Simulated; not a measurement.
**Geometry relaxation, with input and output: PdSi₃₁ (charge −1) (part 1 of 3)**

PdSi₃₁ (defect cell, 32 atoms in the cell, total charge −1), computed with DFT LDA, scalar-relativistic, plane waves, PAW, spin-polarised.

The structure derives from a Materials Project entry. It belongs to a series of runs on one base structure; here: Pd on a Si site (a), charge -1, atoms relaxed at the host's cell.

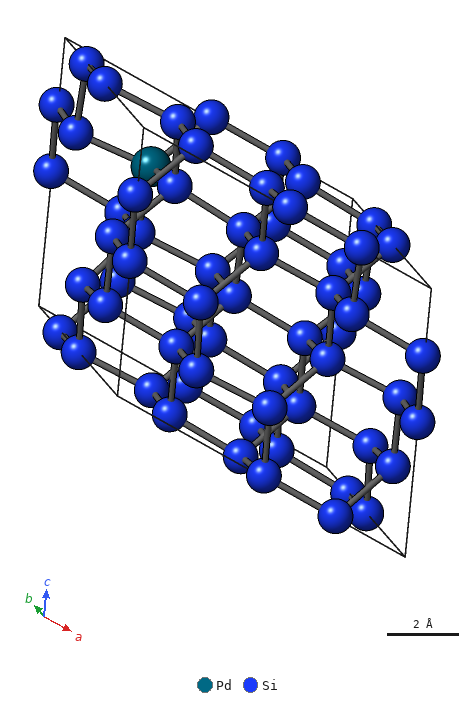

Fig. 1: The structure as given in the input (ball-and-stick view of the cell of the calculation, seen slightly off an axis).

**Results in brief**

```csv
quantity,value
outcome,converged
electrons treated,143
free energy,−25705.0320 eV
Fermi energy,6.764 eV
gap on the k-point mesh,none (metallic)
net moment of the cell,0.00 μB
integrated absolute moment,0.00 μB
final volume,630.54 Å³
largest force (length of the vector) at the end,0.021 eV/Å
hardware,"4 threads of Intel Xeon @ 2.10GHz (Emerald Rapids), 189 GiB of memory available, shared host"
wall time,12 min (CPU time 42 min)
peak memory,2.5 GiB
```

**Remarks**

Warnings of the run: starting moments were lost or changed.

**The input**
```yaml
crystal:
  lattice:
    - [-5.401942276, -5.401942276, 5.401942276]
    - [5.401942276, -5.401942276, -5.401942276]
    - [5.401942276, 5.401942276, 5.401942276]
  atoms:
    - { symbol: Pd, position: [0.2546259144, 0.7546523985, 0.754242368], spin: 0.2 }
    - { symbol: Si, position: [0.0079004384, 0.7507650303, -0.0098063235] }
    - { symbol: Si, position: [0.5066459292, 0.4998607383, 0.7553463423] }
    - { symbol: Si, position: [0.2552546691, 0.4998154335, 0.0069872138] }
    - { symbol: Si, position: [-0.0062092971, 0.4991844254, 0.2429817022] }
    - { symbol: Si, position: [0.750269074, 0.7507848221, 0.2503994779] }
    - { symbol: Si, position: [0.4899740757, 0.7508601488, 0.508150474] }
    - { symbol: Si, position: [-0.0055464827, 0.0022450584, 0.7455433994] }
    - { symbol: Si, position: [0.7502950713, 0.250780916, 0.7504501376] }
    - { symbol: Si, position: [0.4925749566, 0.2327534607, -0.0072527369] }
    - { symbol: Si, position: [0.2502955263, 0.2508572521, 0.2504417436] }
    - { symbol: Si, position: [0.0105038287, 0.2687143486, 0.5107440643] }
    - { symbol: Si, position: [0.7427925149, 0.4992537259, 0.4939373203] }
    - { symbol: Si, position: [0.7578047645, 0.0018307368, 0.0063787679] }
    - { symbol: Si, position: [0.5061601873, 0.0017634803, 0.2578518256] }
    - { symbol: Si, position: [0.2453827323, 0.0025042614, 0.4944604789] }
    - { symbol: Si, position: [0.2302195133, 0.7511623099, 0.4950614245], spin: 0.2 }
    - { symbol: Si, position: [-0.0072804739, 0.7465242862, 0.7262235725], spin: 0.2 }
    - { symbol: Si, position: [0.4961786189, 0.501043598, 0.5024105807] }
    - { symbol: Si, position: [0.2705237799, 0.5178174675, 0.7705562169], spin: 0.2 }
    - { symbol: Si, position: [0.0022818625, 0.5009936798, -0.0036303166] }
    - { symbol: Si, position: [0.7587126164, 0.750787807, 0.0011804466] }
    - { symbol: Si, position: [0.5011260587, 0.7508516795, 0.2590263602] }
    - { symbol: Si, position: [-0.000532447, 0.0084828381, 0.4996719563] }
    - { symbol: Si, position: [0.7545301783, 0.2568895585, 0.5045180076] }
    - { symbol: Si, position: [0.4983244962, 0.24479557, 0.748707468] }
    - { symbol: Si, position: [0.2485081274, 0.2447267862, -0.0015041136] }
    - { symbol: Si, position: [0.004408782, 0.2568402103, 0.2547772076] }
    - { symbol: Si, position: [0.7417191057, 0.4930284138, 0.2418603951] }
    - { symbol: Si, position: [0.7460581633, 0.0005859387, 0.7522295336] }
    - { symbol: Si, position: [0.5058360357, -0.008590219, 0.0097206781], spin: 0.2 }
    - { symbol: Si, position: [0.2520474051, 0.0006921639, 0.2460996771] }
  host:
    lattice:
      - [0.0, 2.700971138, 2.700971138]
      - [2.700971138, 0.0, 2.700971138]
      - [2.700971138, 2.700971138, 0.0]
    atoms:
      - { symbol: Si, position: [0.75, 0.75, 0.75] }
      - { symbol: Si, position: [0.5, 0.5, 0.5] }
total_charge: -1
basis:
  ecutwfc: 420
  xc_grid: 2
kpoints:
  mp_grid: { grid: [3, 3, 3], shift: [0.0, 0.0, 0.0] }
hamiltonian:
  xc: lda
scf:
  occupations: { method: gaussian, width: 0.02 }
output:
  forces: true
  stress: false
  eigenvalues: true
  populations: true
  charged_corrections:
    defect_position: [0.25, 0.75, 0.75]
    epsilon: [[13.2637, 0.0, 0.0], [0.0, 13.2637, 0.0], [0.0, 0.0, 13.2637]]
  write_density: true
  write_potential: true
  elf: true
  volumetric_format: npy
magnetization:
  spin_polarized: true
relax:
  adjacent_minimum: "off"
  f_tol: 0.025
  max_steps: 45
```

Launched with:
```bash
dft run input.yaml --threads 4 --pin off --max-ram 8192MiB --backend cpu --events-out ev --progress --plain --runs-dir out
```

**The program's output**
```
Engine: dft, x86_64-unknown-linux-gnu
Pseudopotentials: kind: paw
Pseudopotential: Pd, paw, valence charge 18, recommended cutoff 420 eV (normal), Pd.paw
Pseudopotential: Si, paw, valence charge 4, recommended cutoff 420 eV (normal), Si.paw
Functional definition: SPW92
  exchange = slater_x
  correlation = pw_c
Crystal: 32 atoms, lattice volume = 630.536 Å³
Basis set: ecut = 420 eV, 12215 PW (Γ), exchange–correlation on 128×128×128 points (8 copies of the dense FFT grid, shifted against one another)
Bands: 104, of which v1, the nominal top of the filled ones, is band 72 counted from 1 (71 counted from 0)
Symmetry: 1 space group operations
Space group: P1 (ITA 1), of the structure as read, at distance tolerance 8.6e-5 Å
Magnetic group: BNS 1.1 (UNI 1), of the structure as read, at distance tolerance 8.6e-5 Å
k-points: 14 of 27 (time reversal used)
Non-local potential: Pd, projectors of the file, l = 0: 2, l = 1: 2, l = 2: 2, l = 3: 1
Non-local potential: Si, projectors of the file, l = 0: 2, l = 1: 2, l = 2: 2
PAW form: soft (Blöchl's): semilocal exchange-correlation on the pseudo side does not see the compensation charge
PAW frozen core: Pd, regenerated for the run's functional, and the local potential with it (the file was generated under x = pbe(κ = 0.804, μ = 0.2195149727645171), c = pbe(β = 0.06672455060314922))
PAW frozen core: Si, regenerated for the run's functional, and the local potential with it (the file was generated under x = pbe(κ = 0.804, μ = 0.2195149727645171), c = pbe(β = 0.06672455060314922))
PAW one-centre angular grid: Pd, 590 points (default); XC on 64 Gauss nodes
PAW one-centre angular grid: Si, 110 points (default); XC on 64 Gauss nodes
Initial density: superposition of atomic densities (chi_scale 0.1, normalization cell)
Starting moments: Σ|m| = 1 μB on 5 of 32 sites
Initial wavefunctions: pseudopotential atomic-orbital guess
Functional: x = slater, c = lda
SCF iter   1: F=—  HF=-25720.848852 eV  |F-HF|=—  |Δ(HF+E_count)|=         —  Δρ=6.40e-2 (↑6.40e-2 ↓6.15e-2)  dr2=2.18e2  dr2_m=2.56e-2  M=0.109 μB ∫|m|=0.293 μB  β_m=0.30  ethr=3.10e-3  ⟨swp⟩=6.9  Hψ=14016  notcnv=0  defer=192
preconditioner: auto → Resta (q_TF=auto, 2.131 Å⁻¹)  ε∞=5.9  [insulator: Δε(μ)=0.033 eV  Ē_g=7.751 eV  σ=0.020 eV  W_gap=0.67  n_scr=86 (ndim 8)  ℏωp=17.2 eV  f_vac=0.000  D(μ)=4.90/eV (n_scr^D=18)  ε∞_Penn≈5.9]
spin=Collinear: Resta preconditioning applied to the charge; magnetization (m = ρ↑ − ρ↓) channel mixes plain (no charge-response kernel on spin).
SCF iter   2: F=—  HF=-25711.563313 eV  |F-HF|=—  |Δ(HF+E_count)|=    9.29e0  Δρ=3.05e-2 (↑2.82e-2 ↓3.05e-2)  dr2=2.97e1  dr2_m=1.60e-2  M=0.463 μB ∫|m|=0.470 μB  β_m=0.30  ethr=3.10e-3  ⟨swp⟩=3.9  Hψ=7513  notcnv=0  defer=712
SCF iter   3: F=—  HF=-25707.070766 eV  |F-HF|=—  |Δ(HF+E_count)|=    4.49e0  Δρ=1.75e-2 (↑1.61e-2 ↓1.75e-2)  dr2=9.51e0  dr2_m=9.37e-3  M=0.285 μB ∫|m|=0.298 μB  β_m=0.30  ethr=3.10e-3  ⟨swp⟩=2.9  Hψ=5679  notcnv=0  defer=704
SCF iter   4: F=—  HF=-25706.809009 eV  |F-HF|=—  |Δ(HF+E_count)|=   2.62e-1  Δρ=2.05e-2 (↑2.05e-2 ↓1.91e-2)  dr2=1.60e1  dr2_m=6.43e-3  M=0.110 μB ∫|m|=0.141 μB  β_m=0.30  ethr=3.10e-3  ⟨swp⟩=4.3  Hψ=6231  notcnv=0  defer=718
SCF iter   5: F=—  HF=-25705.247746 eV  |F-HF|=—  |Δ(HF+E_count)|=    1.56e0  Δρ=7.00e-3 (↑5.74e-3 ↓7.00e-3)  dr2=1.79e0  dr2_m=4.11e-3  M=0.122 μB ∫|m|=0.136 μB  β_m=0.30  ethr=3.10e-3  ⟨swp⟩=3.1  Hψ=6814  notcnv=0  defer=707
SCF iter   6: F=—  HF=-25704.962548 eV  |F-HF|=—  |Δ(HF+E_count)|=   2.85e-1  Δρ=2.13e-3 (↑1.51e-3 ↓2.13e-3)  dr2=1.54e-1  dr2_m=2.00e-3  M=0.112 μB ∫|m|=0.124 μB  β_m=0.30  ethr=1.25e-3  ⟨swp⟩=2.5  Hψ=3553  notcnv=0  defer=707
SCF iter   7: F=—  HF=-25704.942976 eV  |F-HF|=—  |Δ(HF+E_count)|=   1.96e-2  Δρ=7.20e-4 (↑3.42e-4 ↓7.20e-4)  dr2=4.44e-3  dr2_m=1.14e-3  M=0.096 μB ∫|m|=0.105 μB  β_m=0.30  ethr=1.07e-4  ⟨swp⟩=2.9  Hψ=4576  notcnv=0  defer=714
Mixer restart at iter 7: flushing history
spin-set hold released at iteration 7 (site moments contracting): the magnetisation degrees of freedom join the quasi-Newton model from the next iteration; the mixer history was flushed
SCF iter   8: F=—  HF=-25704.943058 eV  |F-HF|=—  |Δ(HF+E_count)|=   8.21e-5  Δρ=4.03e-4 (↑3.61e-4 ↓4.03e-4)  dr2=9.41e-4  dr2_m=6.81e-4  M=0.082 μB ∫|m|=0.089 μB  β_m=0.44  ethr=3.10e-6  ⟨swp⟩=2.0  Hψ=4239  notcnv=0  defer=714
SCF iter   9: F=—  HF=-25704.943444 eV  |F-HF|=—  |Δ(HF+E_count)|=   3.86e-4  Δρ=2.68e-4 (↑1.77e-4 ↓2.68e-4)  dr2=3.12e-4  dr2_m=2.35e-4  M=0.060 μB ∫|m|=0.065 μB  β_m=0.55  ethr=6.58e-7  ⟨swp⟩=2.0  Hψ=3418  notcnv=0  defer=714
SCF iter  10: F=—  HF=-25704.943716 eV  |F-HF|=—  |Δ(HF+E_count)|=   2.73e-4  Δρ=7.12e-5 (↑7.12e-5 ↓6.68e-5)  dr2=1.79e-5  dr2_m=2.44e-5  M=0.030 μB ∫|m|=0.033 μB  β_m=0.74  ethr=2.18e-7  ⟨swp⟩=2.0  Hψ=4199  notcnv=0  defer=714
SCF iter  11: F=—  HF=-25704.943768 eV  |F-HF|=—  |Δ(HF+E_count)|=   5.16e-5  Δρ=2.67e-5 (↑2.07e-5 ↓2.67e-5)  dr2=3.48e-6  dr2_m=2.95e-6  M=0.012 μB ∫|m|=0.013 μB  β_m=0.85  ethr=1.09e-8  ⟨swp⟩=21.4  Hψ=28516  notcnv=0
SCF iter  12: F=—  HF=-25704.943775 eV  |F-HF|=—  |Δ(HF+E_count)|=   6.63e-6  Δρ=1.20e-5 (↑1.20e-5 ↓9.73e-6)  dr2=5.02e-7  dr2_m=6.37e-7  M=0.006 μB ∫|m|=0.006 μB  β_m=0.92  ethr=2.43e-9  ⟨swp⟩=11.0  Hψ=19714  notcnv=0
SCF iter  13: F=—  HF=-25704.943776 eV  |F-HF|=—  |Δ(HF+E_count)|=   1.71e-6  Δρ=4.09e-6 (↑4.09e-6 ↓3.92e-6)  dr2=1.65e-7  dr2_m=6.52e-8  M=0.002 μB ∫|m|=0.002 μB  β_m=0.96  ethr=3.51e-10  ⟨swp⟩=9.6  Hψ=18030  notcnv=0
SCF iter  14: F=-25704.943776 eV  HF=-25704.943777 eV  |F-HF|=4.65e-9  |Δ(HF+E_count)|=   1.59e-7  Δρ=7.81e-7 (↑7.81e-7 ↓7.80e-7)  dr2=1.06e-8  dr2_m=2.52e-9  M=0.000 μB ∫|m|=0.000 μB  ethr=1.16e-10  ⟨swp⟩=8.5  Hψ=15331  notcnv=0
WARN: the starting moments were not kept: the SCF closed with an absolute magnetisation of 2.5e-4 μB, where they sum to 1 μB in size (5 sites). That is at most 0.1 of that sum. Measured as dr2_m measures the in/out step, that magnetisation stands 2.0e-9 eV from none, at or under the dr2_threshold of 1.6e-5 eV: it is no larger than a step whose dr2_m would equal this threshold. The system may hold no moment; this SCF shows only that its start led to no more than that. To try another start: raise the starting moments (crystal.atoms[].spin, magnetization.per_species, magnetization.initial_magnetization, or on a non-collinear deck that types none of these the spinor_matrix: blocks that start its atoms; where the total moment is fixed, keep their sum and leave initial_magnetization as it is; typed ones take the place of any that the run laid by itself, positive ones on a crystal's lanthanoids without a Hubbard term where scf.initial_density.shell_occupations: [] is typed) or, if the notice of its spin-set hold's release reads "site moments contracting" or "site moments show no strong build", lengthen the hold (scf.mixing.spin_hold: { on: { confirm: 4 } }). Each may lead to a state that holds a moment. A second SCF, from the converged charge density, with the starting moments and any scf.initial_density.shell_occupations laid on it anew, would have followed, and was not run: the deck does not ask for one (magnetization.retry_lost_moments is false, the default). To let it run, set magnetization.retry_lost_moments: true and run the deck again, where that key's refused combinations let it; where memory then withholds it, that run's warning says so.
SCF 1 converged in 14 iterations: F = -25704.943776 eV  dr2 = 1.06e-8
  greatest PAW one-centre occupation: 0.998 electrons in one spin orbital (limit 2), on the Pd atom at site 0 (counted from 0), in its partial waves of l = 0
relax step   1: F+E_penalty+E_count = -25704.94377650 eV  Δ(F+E_penalty+E_count) = +0.000e0 eV  max|allowed force component| = 7.207e-1 eV/Å  Δτ_max = 0.0000 Å  (14 SCF iters, dr2 threshold 1.56e-5 eV, accepted)
Initial density: handed on by an earlier stage of this run
Starting moments: Σ|m| = 1 μB on 5 of 32 sites; this step starts from the density that it was given
Initial wavefunctions: those handed on with the density
iter 1 solved again at ethr=1.21e-5 eV; its pass at ethr=3.10e-3 eV (dr2=1.73e-2 eV) is discarded
SCF iter   1: F=—  HF=-25705.024217 eV  |F-HF|=—  |Δ(HF+E_count)|=         —  Δρ=9.84e-4 (↑9.84e-4 ↓9.79e-4)  dr2=2.02e-2  dr2_m=4.64e-5  M=0.006 μB ∫|m|=0.010 μB  β_m=0.30  ethr=1.21e-5  ⟨swp⟩=3.0  Hψ=8905  notcnv=0  defer=718
preconditioner: auto → Resta (q_TF=auto, 2.131 Å⁻¹)  ε∞=5.9  [insulator: Δε(μ)=0.072 eV  Ē_g=7.725 eV  σ=0.020 eV  W_gap=0.79  n_scr=86 (ndim 8)  ℏωp=17.2 eV  f_vac=0.000  D(μ)=12.72/eV (n_scr^D=78)  ε∞_Penn≈5.9]
spin=Collinear: Resta preconditioning applied to the charge; magnetization (m = ρ↑ − ρ↓) channel mixes plain (no charge-response kernel on spin).
SCF iter   2: F=—  HF=-25705.021351 eV  |F-HF|=—  |Δ(HF+E_count)|=   2.87e-3  Δρ=6.71e-4 (↑6.71e-4 ↓6.69e-4)  dr2=8.09e-3  dr2_m=2.49e-5  M=0.005 μB ∫|m|=0.008 μB  β_m=0.53  ethr=1.21e-5  ⟨swp⟩=2.0  Hψ=2796  notcnv=0  defer=718
SCF iter   3: F=—  HF=-25705.019941 eV  |F-HF|=—  |Δ(HF+E_count)|=   1.41e-3  Δρ=3.39e-4 (↑3.39e-4 ↓3.38e-4)  dr2=3.45e-3  dr2_m=2.52e-6  M=0.003 μB ∫|m|=0.004 μB  β_m=0.47  ethr=5.66e-6  ⟨swp⟩=2.0  Hψ=3794  notcnv=0  defer=718
SCF iter   4: F=—  HF=-25705.019407 eV  |F-HF|=—  |Δ(HF+E_count)|=   5.34e-4  Δρ=5.94e-5 (↑5.94e-5 ↓5.93e-5)  dr2=7.40e-5  dr2_m=2.55e-7  M=0.003 μB ∫|m|=0.003 μB  β_m=0.61  ethr=2.41e-6  ⟨swp⟩=2.0  Hψ=3268  notcnv=0  defer=718
SCF iter   5: F=-25705.019399 eV  HF=-25705.019402 eV  |F-HF|=3.21e-6  |Δ(HF+E_count)|=   5.63e-6  Δρ=1.39e-5 (↑1.39e-5 ↓1.31e-5)  dr2=6.03e-6  dr2_m=3.85e-8  M=0.002 μB ∫|m|=0.002 μB  ethr=2.27e-8  ⟨swp⟩=19.4  Hψ=25961  notcnv=0
the starting moments were not kept: the SCF closed with an absolute magnetisation of 1.7e-3 μB, where they sum to 1 μB in size (5 sites). That is at most 0.1 of that sum. Measured as dr2_m measures the in/out step, that magnetisation stands 6.8e-8 eV from none, at or under the dr2_threshold of 3.2e-5 eV: it is no larger than a step whose dr2_m would equal this threshold.
SCF 2 converged in 5 iterations: F = -25705.019399 eV  dr2 = 6.03e-6
[... from here on the iterations of each SCF are left out, up to the last one ...]
```
